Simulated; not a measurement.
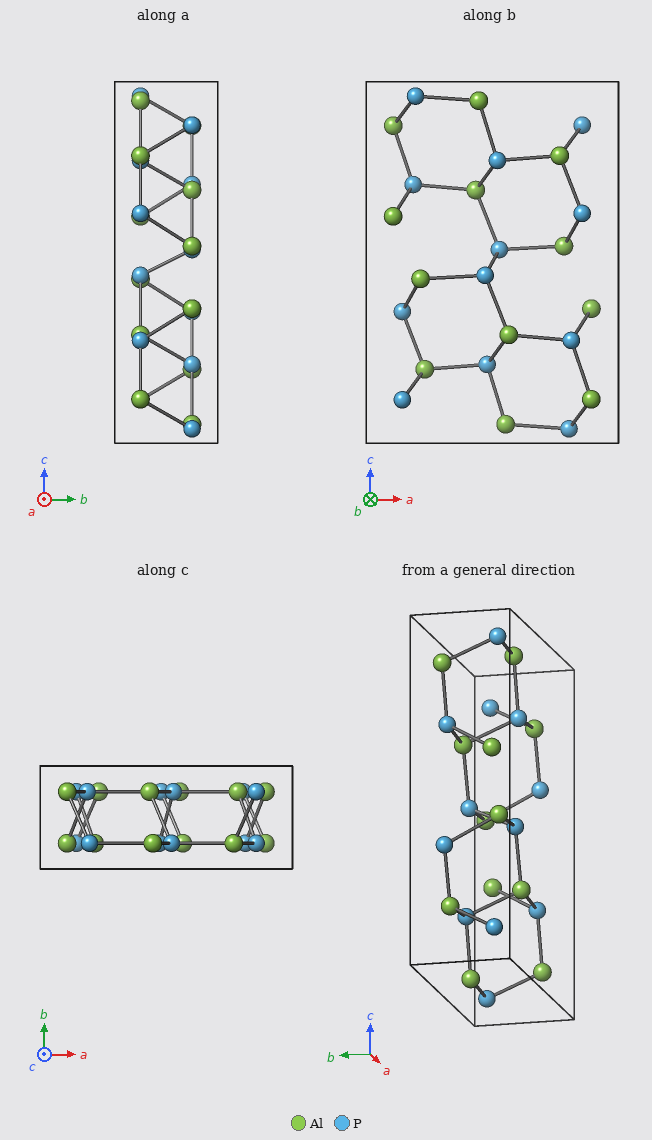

Drawn in the ball-and-stick manner and seen along the a axis, along the b axis, along the c axis and from a general direction. Thin lines show the conventional unit cell, with boundary atoms drawn in all their periodic places.

Cell parameters: a = 9.54 Å, b = 3.89 Å, c = 13.65 Å, α = 90.00°, β = 90.00°, γ = 90.00°.

### Read off the composition.

AlP. The cell holds 12 Al, 12 P, counting shared atoms by their share.

### Does the bonding give isolated units, chains, sheets or a framework?

The bonds build a three-dimensional framework.

Its origin is a structure based on an entry of the Crystallography Open Database. It was relaxed with DFT PBE, scalar-relativistic, plane waves, PAW under a constraint or pressure on the cell, so some stress remains.

Run time: the PBE cell relaxation behind this (24 atoms in its input) took 98 s on 4 threads of Intel Xeon 6975P-C (Granite Rapids), with a peak memory of 1.8 GiB. The host was shared, and the program was a development build.
